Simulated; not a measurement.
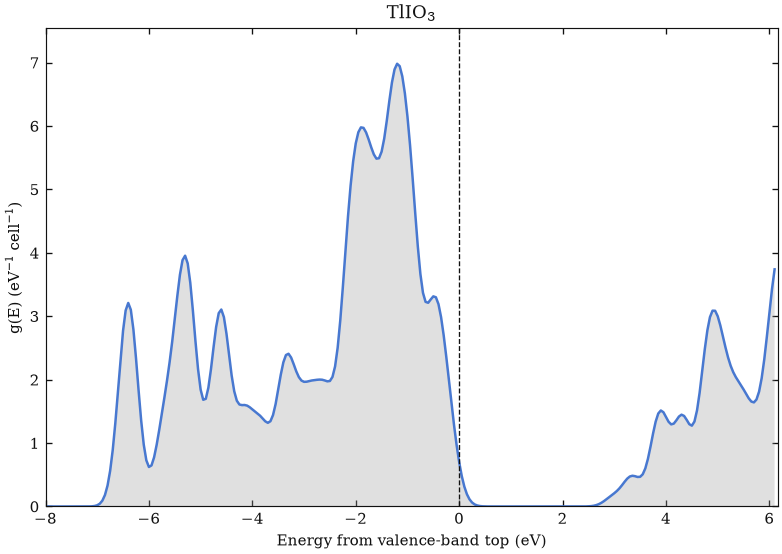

Density of states. Energies are counted from the top of the valence band. The curve is built from the levels of the k mesh with Gaussians 0.4 eV wide, which also blur the band edges.

System: TlIO$_{3}$, space group R3m (No. 160), 5 atoms in the cell.

```cif
data_structure
_symmetry_space_group_name_H-M 'P 1'
_symmetry_Int_Tables_number 1
_cell_length_a 4.4636
_cell_length_b 4.4636
_cell_length_c 4.4636
_cell_angle_alpha 89.018
_cell_angle_beta 89.018
_cell_angle_gamma 89.018
_cell_volume 88.89
loop_
_atom_site_label
_atom_site_type_symbol
_atom_site_fract_x
_atom_site_fract_y
_atom_site_fract_z
_atom_site_occupancy
Tl1 Tl 0.00451 0.00451 0.00451 1
I1 I 0.50126 0.50126 0.50126 1
O1 O 0.90701 0.46246 0.46246 1
O2 O 0.46246 0.90701 0.46246 1
O3 O 0.46246 0.46246 0.90701 1
```

Computed with an electronic-structure code: DFT, r2SCAN, plane waves, PAW, no spin polarisation, 4×4×4 k mesh, 500 eV cutoff.

> Is there a gap at the Fermi level, and how wide?

There is a gap; over the k points computed it is 2.98 eV (direct among those points).

> How wide is the upper valence band?

The upper group of valence states starts about 6.5 eV under the valence-band top, with a gap beneath it; it holds about 20 electrons a cell.

Spin-orbit coupling is left out, which matters for Tl and I.

The r2SCAN single point behind this (5 atoms in its input) took 5.4 s on 4 threads of Intel Xeon at 2.5 GHz (Skylake/Cascade Lake), with a peak memory of 0.57 GiB. Launch command: `dft run input.yaml --threads 4 --pin off --max-ram 4608MiB --backend cpu --events-out ev --progress --plain --runs-dir out`. The host was shared with other jobs. The program was a development build.
